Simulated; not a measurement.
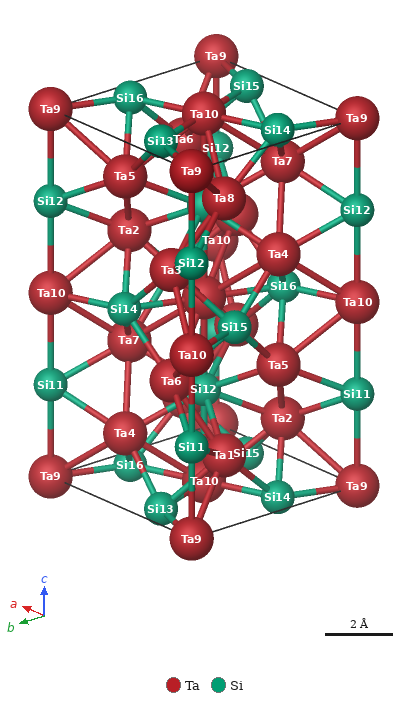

*The input geometry (ball-and-stick view of the cell 2 times as large as that of the calculation, set on its symmetry axes, seen at an oblique angle; atoms are numbered from 1 in the order of the input).*

## Ta5Si3: field-gradient calculation (part 1 of 2)

- system: Ta5Si3 (I4/mcm, 16 atoms in the cell)
- method: DFT, PBEsol, plane-wave PAW, default files, scalar-relativistic, frozen cores, no spin polarisation

It belongs to a series of runs on one base structure; here: functional PBEsol at the relaxed positions. Figures and captions count atoms from 1; the log counts them from 0 in places.

The input:
```yaml
crystal:
  lattice:
    - [-3.2585, 3.2585, 5.9365]
    - [3.2585, -3.2585, 5.9365]
    - [3.2585, 3.2585, -5.9365]
  atoms:
    - { symbol: Ta, position: [0.8149779899, 0.3149779899, 0.8292632198] }
    - { symbol: Ta, position: [0.3149779899, 0.4857147701, 0.5] }
    - { symbol: Ta, position: [0.4857147701, 0.9857147701, 0.1707367802] }
    - { symbol: Ta, position: [0.9857147701, 0.8149779899, 0.5] }
    - { symbol: Ta, position: [0.6850220101, 0.5142852299, 0.5] }
    - { symbol: Ta, position: [0.1850220101, 0.6850220101, 0.1707367802] }
    - { symbol: Ta, position: [0.0142852299, 0.1850220101, 0.5] }
    - { symbol: Ta, position: [0.5142852299, 0.0142852299, 0.8292632198] }
    - { symbol: Ta, position: [0.0, 0.0, 0.0] }
    - { symbol: Ta, position: [0.5, 0.5, 0.0] }
    - { symbol: Si, position: [0.25, 0.25, 0.0] }
    - { symbol: Si, position: [0.75, 0.75, 0.0] }
    - { symbol: Si, position: [0.869884259, 0.369884259, 0.2397685179] }
    - { symbol: Si, position: [0.369884259, 0.130115741, 0.5] }
    - { symbol: Si, position: [0.130115741, 0.630115741, 0.7602314821] }
    - { symbol: Si, position: [0.630115741, 0.869884259, 0.5] }
kpoints:
  mp_grid: { grid: [8, 8, 8] }
scf:
  occupations: { method: fermi_dirac, width: 0.05 }
hamiltonian:
  xc: pbesol
  pseudopotentials: { kind: paw, frozen_core: stored }
output:
  forces: true
  stress: true
  populations: true
  efg: { quadrupole_moments_barn: { Ta: 3.17 } }
  write_density: true
  write_potential: true
  elf: true
  volumetric_format: npy
```

Machine: 4 threads of Intel Xeon @ 2.50GHz (Skylake/Cascade Lake), 64 GiB of memory available, shared host.

Launch command:
```bash
dft run input.yaml --threads 4 --pin off --max-ram 8192MiB --backend cpu --events-out ev --progress --plain --runs-dir out
```

Output:
```
Warning: [file] the record states the generating functional pbe (its physics header spells it `PBE`), which answers neither for hamiltonian.xc's functional nor for the pbesol family's, and the run keeps its frozen core as the file was made (hamiltonian.pseudopotentials.frozen_core says where one is remade) — results may be inconsistent (PPs are generated against a specific XC)
Warning: [file] the record states the generating functional pbe (its physics header spells it `PBE`), which answers neither for hamiltonian.xc's functional nor for the pbesol family's, and the run keeps its frozen core as the file was made (hamiltonian.pseudopotentials.frozen_core says where one is remade) — results may be inconsistent (PPs are generated against a specific XC)
Ta: output.efg is read without spin–orbit coupling, which moves field gradients at and beside such atoms by some per cent and up to a factor of two; PAW files take it under magnetization.noncollinear and magnetization.spin_orbit
Engine: dft, x86_64-unknown-linux-gnu
Pseudopotentials: kind: paw
Pseudopotential: Ta, paw, valence charge 13, recommended cutoff 420 eV (normal), Ta.paw
Pseudopotential: Si, paw, valence charge 4, recommended cutoff 420 eV (normal), Si.paw
Functional definition: PBEsol
  exchange = pbesol_x
  correlation = pbesol_c
Crystal: 16 atoms, lattice volume = 252.131 Å³
Basis set: ecut = 420 eV, 4955 PW (Γ), exchange–correlation on 108×108×108 points (8 copies of the dense FFT grid, shifted against one another)
Bands: 93, of which v1, the nominal top of the filled ones, is band 77 counted from 1 (76 counted from 0)
Symmetry: 16 space group operations
Space group: I4/mcm (ITA 140), of the structure as read, at distance tolerance 6.3e-5 Å
k-points: 59 of 512
Non-local potential: Ta, projectors of the file, l = 0: 3, l = 1: 2, l = 2: 2, l = 3: 1
Non-local potential: Si, projectors of the file, l = 0: 2, l = 1: 2, l = 2: 2
PAW form: soft (Blöchl's): semilocal exchange-correlation on the pseudo side does not see the compensation charge
PAW frozen core: Ta, as the file was generated: the input asks for it (`frozen_core: stored`)
PAW frozen core: Si, as the file was generated: the input asks for it (`frozen_core: stored`)
PAW one-centre angular grid: Ta, 590 points (default); XC on 64 Gauss nodes
PAW one-centre angular grid: Si, 110 points (default); XC on 64 Gauss nodes
Initial density: superposition of atomic densities (neutral atoms: chi_scale 0, normalization atom), corrected by the library's trained network
Initial wavefunctions: pseudopotential atomic-orbital guess
Functional: x = pbesol(κ = 0.804, μ = 0.12345679012345678), c = pbesol(β = 0.046)
SCF iter   1: F=—  HF=-101804.721794 eV  |F-HF|=—  |Δ(HF+E_count)|=         —  Δρ=3.92e-3  dr2=6.08e-2  ethr=1.77e-3  ⟨swp⟩=6.1  Hψ=22707  notcnv=0  defer=5
preconditioner: auto → Kerker (q_TF=auto, 2.513 Å⁻¹)  [metal: Δε(μ)=0.016 eV  Ē_g=5.704 eV  σ=0.050 eV  W_gap=0.08  n_scr=60 (ndim 8)  ℏωp=20.1 eV  f_vac=0.000  D(μ)=6.14/eV (n_scr^D=34)]
SCF iter   2: F=—  HF=-101804.711611 eV  |F-HF|=—  |Δ(HF+E_count)|=   1.02e-2  Δρ=2.07e-3  dr2=1.50e-2  ethr=3.95e-5  ⟨swp⟩=2.0  Hψ=7150  notcnv=0  defer=50
SCF iter   3: F=—  HF=-101804.708650 eV  |F-HF|=—  |Δ(HF+E_count)|=   2.96e-3  Δρ=4.80e-4  dr2=1.22e-3  ethr=9.72e-6  ⟨swp⟩=2.0  Hψ=7371  notcnv=0  defer=50
SCF iter   4: F=—  HF=-101804.708406 eV  |F-HF|=—  |Δ(HF+E_count)|=   2.44e-4  Δρ=9.32e-5  dr2=2.13e-5  ethr=7.91e-7  ⟨swp⟩=2.0  Hψ=7405  notcnv=0  defer=50
SCF iter   5: F=—  HF=-101804.708155 eV  |F-HF|=—  |Δ(HF+E_count)|=   2.51e-4  Δρ=1.88e-5  dr2=2.06e-6  ethr=1.38e-8  ⟨swp⟩=2.0  Hψ=7624  notcnv=0  defer=50
SCF iter   6: F=—  HF=-101804.708155 eV  |F-HF|=—  |Δ(HF+E_count)|=   3.91e-7  Δρ=5.31e-6  dr2=1.20e-7  ethr=1.34e-9  ⟨swp⟩=2.0  Hψ=6865  notcnv=0  defer=50
SCF iter   7: F=-101804.708155 eV  HF=-101804.708155 eV  |F-HF|=1.31e-9  |Δ(HF+E_count)|=   3.91e-8  Δρ=8.60e-7  dr2=2.00e-9  ethr=6.49e-11  ⟨swp⟩=14.7  Hψ=36722  notcnv=0
SCF 1 converged in 7 iterations: F = -101804.708155 eV  dr2 = 2.00e-9
  greatest PAW one-centre occupation: 1.000 electrons in one spin orbital (limit 2), on the Ta atom at site 8 (counted from 0), in its partial waves of l = 0
```

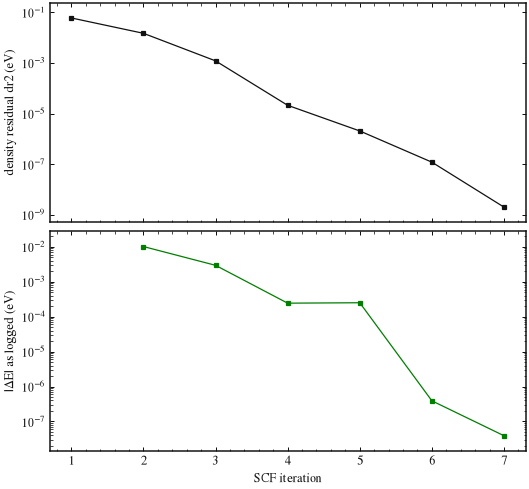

*Convergence of the self-consistent field: density residual dr2 and size of the energy change against the SCF iteration.*

The residual falls at every step.

```
SCF converged after 7 iterations
Free energy (F): -101804.708155 eV
Harris-Foulkes:  -101804.708155 eV  (|F-HF|=1.31e-9)
Internal energy: -101804.658084 eV  (E = F + TS)
E sigma→0 (E₀):  -101804.683120 eV
Entropy (-TS):   -0.050071 eV (-3.129 meV/atom)
Fermi energy:    17.461508 eV
--- Per-component energies (eV) ---
  E_band       = -1042.583405
  E_kinetic    = 3929.999019
  E_local      = -6357.228045  (includes V_loc(G=0)·N_el)
  E_nonlocal   = 300.452589
  E_hartree    = 2297.960130
  E_xc         = -2514.182895
  E_vxc        = -2340.231823  (∫ρ·V_xc dr)
  E_paw        = -85721.916605  (= ΣΔE_a)
  E_vpaw       = -1171.497867  (= ΣTr[D̂ρ^β])
  E_aug_tail   = 0.001595  (compensation charges beyond the density's cutoff)
  E_ewald      = -13739.743871
  E_smearing   = -0.050071  (= −TS)
  E_closure    = 0.000000  (closes the sum)
  Σ components = -101804.708155   (vs F -101804.708155, Δ=0.00e0)
--- Forces (eV/Å), atoms counted from 1 ---
  atom   1  Ta     0.01188764     0.01188764    -0.02026399
  atom   2  Ta    -0.01188764     0.01188764    -0.02026399
  atom   3  Ta    -0.01188764    -0.01188764    -0.02026399
  atom   4  Ta     0.01188764    -0.01188764    -0.02026399
  atom   5  Ta     0.01188764    -0.01188764     0.02026399
  atom   6  Ta    -0.01188764    -0.01188764     0.02026399
  atom   7  Ta    -0.01188764     0.01188764     0.02026399
  atom   8  Ta     0.01188764     0.01188764     0.02026399
  atom   9  Ta     0.00000000    -0.00000000    -0.00000000
  atom  10  Ta    -0.00000000    -0.00000000     0.00000000
  atom  11  Si    -0.00000000     0.00000000    -0.00000000
  atom  12  Si    -0.00000000     0.00000000     0.00000000
  atom  13  Si    -0.02855210    -0.02855210    -0.00000000
  atom  14  Si     0.02855210    -0.02855210     0.00000000
  atom  15  Si     0.02855210     0.02855210     0.00000000
  atom  16  Si    -0.02855210     0.02855210    -0.00000000
  max |Σ_I F_I| component: 2.08e-17 eV/Å
--- Stress (GPa, compression-positive) ---
       -1.771244       0.000000      -0.000000
        0.000000      -1.771244      -0.000000
       -0.000000      -0.000000      -2.395766
  P = ⅓ Tr σ = -1.9794 GPa (-19.794 kbar)
--- PAW observables at the nuclei: V_zz in 10²¹ V/m², potentials from the cell's mean, atoms counted from 1 ---
  atom   1  Ta V_zz =    -8.377156   η = 0.6784   by run symmetry: allowed   C_q = -642.1112 MHz
            electrostatic potential = -14498.350299 V   contact ρ = none
  atom   2  Ta V_zz =    -8.377156   η = 0.6784   by run symmetry: allowed   C_q = -642.1112 MHz
            electrostatic potential = -14498.350299 V   contact ρ = none
  atom   3  Ta V_zz =    -8.377156   η = 0.6784   by run symmetry: allowed   C_q = -642.1112 MHz
            electrostatic potential = -14498.350299 V   contact ρ = none
  atom   4  Ta V_zz =    -8.377156   η = 0.6784   by run symmetry: allowed   C_q = -642.1112 MHz
            electrostatic potential = -14498.350299 V   contact ρ = none
  atom   5  Ta V_zz =    -8.377156   η = 0.6784   by run symmetry: allowed   C_q = -642.1112 MHz
            electrostatic potential = -14498.350299 V   contact ρ = none
  atom   6  Ta V_zz =    -8.377156   η = 0.6784   by run symmetry: allowed   C_q = -642.1112 MHz
            electrostatic potential = -14498.350299 V   contact ρ = none
  atom   7  Ta V_zz =    -8.377156   η = 0.6784   by run symmetry: allowed   C_q = -642.1112 MHz
            electrostatic potential = -14498.350299 V   contact ρ = none
  atom   8  Ta V_zz =    -8.377156   η = 0.6784   by run symmetry: allowed   C_q = -642.1112 MHz
            electrostatic potential = -14498.350299 V   contact ρ = none
  atom   9  Ta V_zz =   +11.903338   η = 0.0000   by run symmetry: allowed   C_q = +912.3939 MHz
            electrostatic potential = -14498.888428 V   contact ρ = none
  atom  10  Ta V_zz =   +11.903338   η = 0.0000   by run symmetry: allowed   C_q = +912.3939 MHz
            electrostatic potential = -14498.888428 V   contact ρ = none
  atom  11  Si V_zz =    +1.897522   η = 0.0000   by run symmetry: allowed
            electrostatic potential = -1373.008448 V   contact ρ = none
  atom  12  Si V_zz =    +1.897522   η = 0.0000   by run symmetry: allowed
            electrostatic potential = -1373.008448 V   contact ρ = none
  atom  13  Si V_zz =    +2.092219   η = 0.7380   by run symmetry: allowed
            electrostatic potential = -1373.600897 V   contact ρ = none
  atom  14  Si V_zz =    +2.092219   η = 0.7380   by run symmetry: allowed
            electrostatic potential = -1373.600897 V   contact ρ = none
  atom  15  Si V_zz =    +2.092219   η = 0.7380   by run symmetry: allowed
            electrostatic potential = -1373.600897 V   contact ρ = none
  atom  16  Si V_zz =    +2.092219   η = 0.7380   by run symmetry: allowed
            electrostatic potential = -1373.600897 V   contact ρ = none
--- Band table (eV; the first three rows and the last of 59) ---
  k-point 0: bands = ["-50.4996", "-50.4775", "-50.4743", "-50.4743", "-50.4607", "-50.4575", "-50.4485", "-50.4485", "-50.1634", "-50.1614", "-17.3416", "-17.3156", "-17.2815", "-17.2582", "-17.2582", "-17.2162", "-17.1999", "-17.1999", "-17.1027", "-17.0652", "-17.0652", "-17.0461", "-17.0303", "-17.0123", "-17.0123", "-16.9932", "-16.9671", "-16.9607", "-16.8658", "-16.8602", "-16.8602", "-16.8544", "-16.7744", "-16.7744", "-16.7022", "-16.7022", "-16.6430", "-16.6430", "-16.6182", "-16.6142", "5.3931", "7.1400", "8.5066", "9.0706", "9.5435", "9.5435", "10.9691", "11.3982", "11.4186", "11.6921", "11.6921", "12.2486", "13.0538", "13.0538", "13.5392", "13.7911", "13.8218", "13.8218", "14.0822", "14.0822", "14.1963", "14.2413", "14.3532", "14.5150", "14.9530", "14.9530", "15.2855", "15.4463", "15.8268", "15.8268", "15.9640", "16.0669", "16.1694", "16.3615", "16.4758", "16.8497", "16.8497", "17.9446", "17.9446", "17.9737", "18.6491", "18.6491", "18.7554", "18.7589", "18.9796", "18.9806", "18.9806", "19.0303", "19.0303", "19.1957", "19.4130", "19.7710", "20.3778"]
```

Time and hardware: the run behind this (16 atoms in its input) needed 37 s of wall time on 4 threads of Intel Xeon Platinum 8259CL (Skylake/Cascade Lake). The machine was shared, so the time is rough. The program was a development build.
